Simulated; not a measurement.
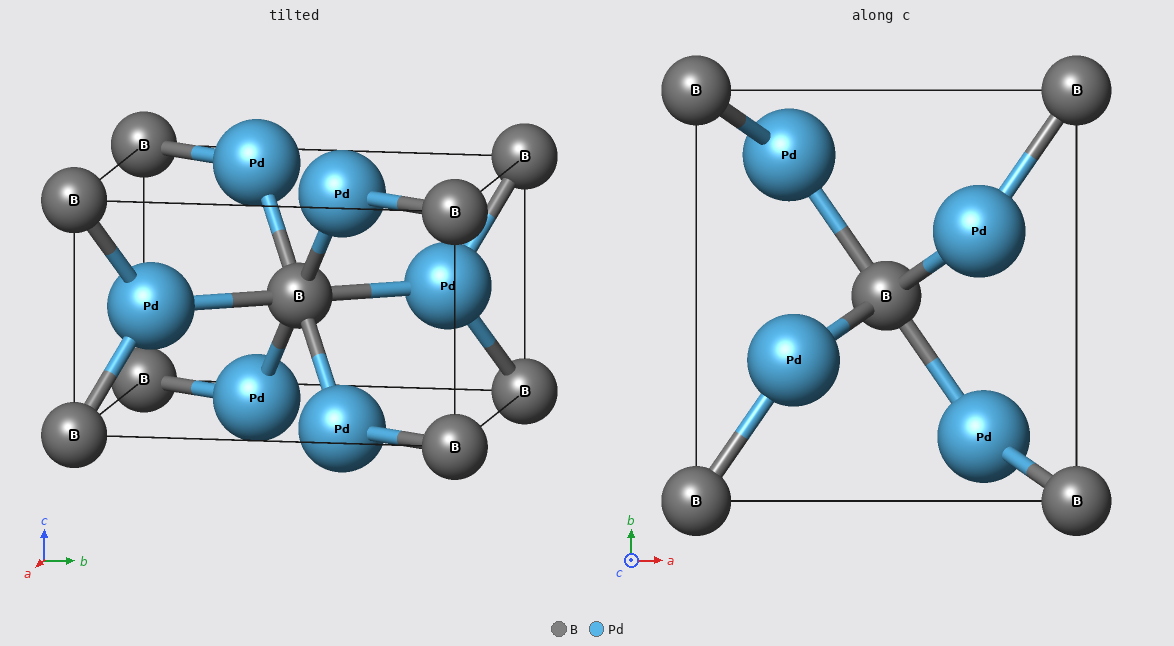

A ball-and-stick rendering, viewed slightly off an axis and along the c axis. Lines trace the edges of the conventional unit cell. Cell: a = 4.77 Å, b = 5.15 Å, c = 3.16 Å, α = 90.00°, β = 90.00°, γ = 90.00°.

The cell started as a structure as deposited in the Crystallography Open Database. Earlier steps of the study may have refined or changed the cell and positions. The program was used for an electronic-structure calculation on it.

Summary of the structure:

Answer. The formula is BPd2. Its lattice is primitive orthorhombic, its space group Pnnm (No. 58). Counting shared atoms by their share gives 2 B, 4 Pd, or 6 atoms. B is linked to six Pd in an octahedral arrangement at about 2.1 Å. Pd bonds to three B at about 2.1 Å. Not all metal-metal contacts are counted. The bonds build a three-dimensional framework.

The calculation: unnamed code, DFT PBE, scalar-relativistic, plane waves, PAW, with a basis cut at 420 eV, an 8×8×12 k-point grid, Gaussian smearing of 0.1 eV, no spin polarisation.

Does it come out as a metal, or with a gap?

Answer. A metal: bands cross the Fermi level.

Give the Bader charge of each element.

Answer. B +0.17 e; Pd -0.09 e.

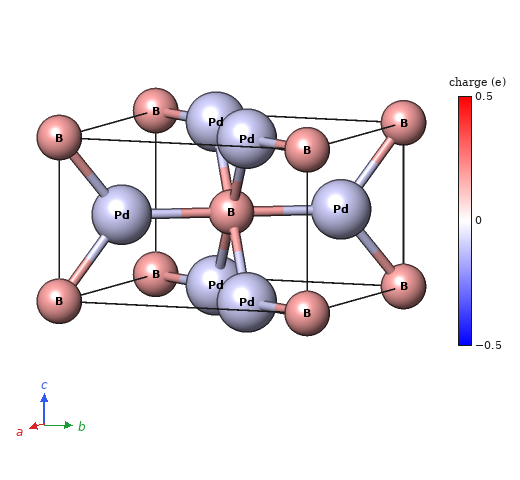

The atoms coloured by those charges. The run's cell of 6 atoms is drawn.

Does the calculation find this structure at rest?

Answer. Yes. All forces vanish to within 0.01 eV/Å. The pressure is 0.0 GPa, close to zero.

Run time: the PBE single point behind this (6 atoms in its input) took 2.4 min (wall time) on one thread of Intel Xeon Platinum 8488C (Sapphire Rapids). Command: `dft run input.yaml --threads 1 --pin off --max-ram 2560MiB --backend cpu --events-out ev --progress --plain --runs-dir out`. The host was shared, and the program was a development build.
